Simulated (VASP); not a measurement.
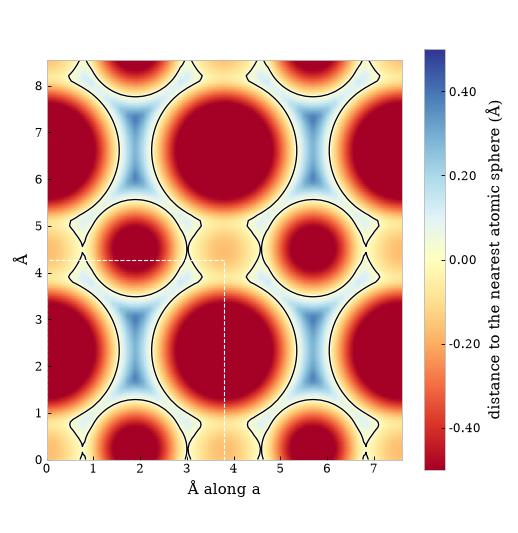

Map of the distance to the nearest atomic sphere in TiSi in space group Amm2, computed on the section y = 0.604 (parallel to a and c; the dashed line is one cell). The black line marks the spheres' surfaces; positive values are empty space; unlabelled circles belong to atoms above or below the section.

Hard-sphere model; covalent radii (Cordero): Ti 1.60 Å, Si 1.11 Å.

Origin of the cell: a cell listed in the Materials Project, as set up for an electronic-structure calculation.

```cif
data_structure
_symmetry_space_group_name_H-M 'Amm2'
_symmetry_Int_Tables_number 38
_cell_length_a 3.7989
_cell_length_b 3.6134
_cell_length_c 4.2790
_cell_angle_alpha 90.000
_cell_angle_beta 90.000
_cell_angle_gamma 90.000
_cell_volume 58.74
loop_
_atom_site_label
_atom_site_type_symbol
_atom_site_symmetry_multiplicity
_atom_site_Wyckoff_symbol
_atom_site_fract_x
_atom_site_fract_y
_atom_site_fract_z
_atom_site_occupancy
Ti1 Ti 2 a 0.00000 0.50000 0.54484 1
Si1 Si 2 b 0.50000 0.50000 0.05666 1
```

> Where is the largest hole in this section, and how large is it?

At 0.500, 0.604, 0.703 (fractional), where the distance reaches 0.45 Å; it is enclosed by 2 Ti + 2 Si in a distorted tetrahedral arrangement. It is the largest hole of the crystal.

> How much of the crystal lies outside the spheres?

About 25 % of the cell's volume, and 22 % of this section's area.

> What can pass through?

The largest sphere that fits anywhere has a diameter of 0.90 Å; the largest that can travel through the crystal, about 0.7 Å.

Timing: the PBE single point behind this (2 atoms in its input) took 20 s (wall time) on one MPI rank of Intel Xeon 6975P-C (Granite Rapids). The command was `mpirun -np 1 vasp_std > vasp.out`. The host was shared with other jobs, which can slow a run.
